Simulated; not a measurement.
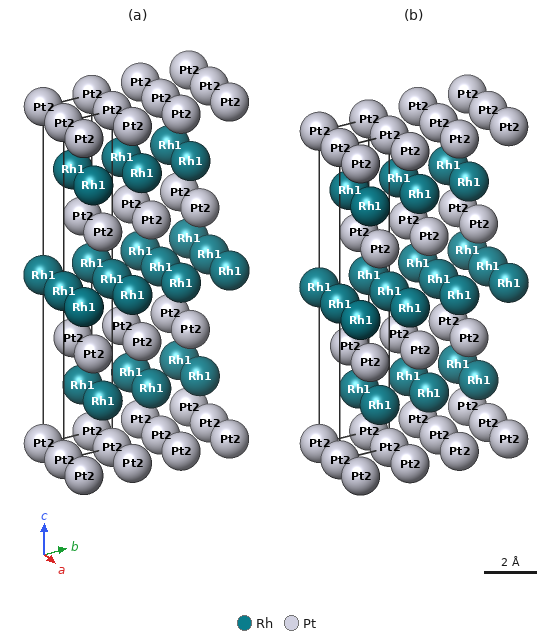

Left: a symmetric starting cell of PtRh. Right: the same structure after one change, at the same scale. The picture is a spheres-only view of the conventional cell (3 times the calculation's cell), repeated 2 × 3 × 1 with one cell outlined, seen slightly off an axis. Lengths and directions refer to the drawn axes.

Theory: DFT PBEsol, scalar-relativistic, plane waves, PAW. (plane-wave cutoff 420 eV; k-point mesh 18 × 18 × 18; occupations gaussian; smearing width 0.1 eV; no spin polarisation)

Q: Which change leads from the left to the right?

A: The cell is strained by −7.3 % along c and +1.7 % across it (volume −4.2 %), the atoms keeping their fractional coordinates. No relaxation follows. The starting cell wasn't computed here and needn't be at equilibrium, so the pressure needn't be due to the change alone.

Q: How do the computed properties respond?

A: The pressure is 10.2 GPa (not all of it need come from the change, since the unchanged cell can be under pressure at this level too). The principal stresses (compression positive) are 29.9 GPa along c and 0.3 GPa across it. All forces vanish by symmetry. Near-neighbour distances before and after: Pt–Rh 2.741 → 2.625 Å, Pt–Pt 2.741 → 2.786 Å, Rh–Rh 2.741 → 2.786 Å. The space group stays R-3m (No. 166).

The PBEsol single point behind this (2 atoms in its input) took 21 s of wall time on one thread (processor not recorded). Command: `dft run input.yaml --threads 1 --pin off --max-ram 1331MiB --backend cpu --events-out ev --progress --plain --runs-dir out`. The program was a development build.
